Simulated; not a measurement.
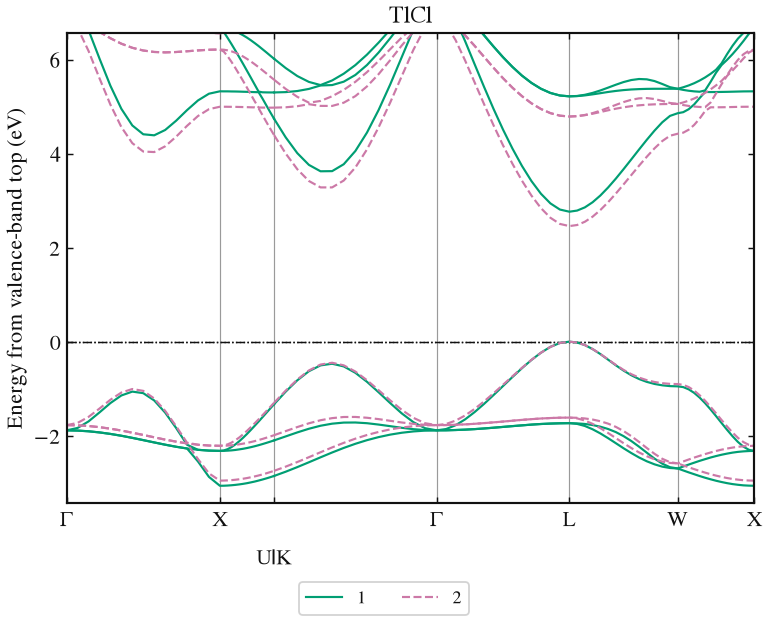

Band structures of TlCl, space group Fm-3m (No. 225), 2 atoms in the cell, by two methods on the same cell. Each is counted from its own valence-band top.

### Which curve is which? The methods: r2SCAN, PBE+D3(BJ).

1 is r2SCAN; 2 is PBE+D3(BJ). r2SCAN gives a gap of 2.76 eV along the path and PBE+D3(BJ) gives a gap of 2.46 eV along the path.

Settings. r2SCAN: DFT r2SCAN, scalar-relativistic, plane waves, PAW, no spin polarisation, 8×8×8 k mesh, 500 eV cutoff. PBE+D3(BJ): DFT PBE+D3(BJ), scalar-relativistic, plane waves, PAW, no spin polarisation, 8×8×8 k mesh, 420 eV cutoff, Gaussian smearing of 0.02 eV.

Spin-orbit coupling is left out, which matters for Tl.

Wall-clock times with 2 atoms in the input: PBE+D3(BJ) single point, 20 s; r2SCAN single point, 39 s. They ran on one thread of Arm Neoverse N1. This isn't a like-for-like benchmark. The hosts were shared with other jobs. The program was a development build.
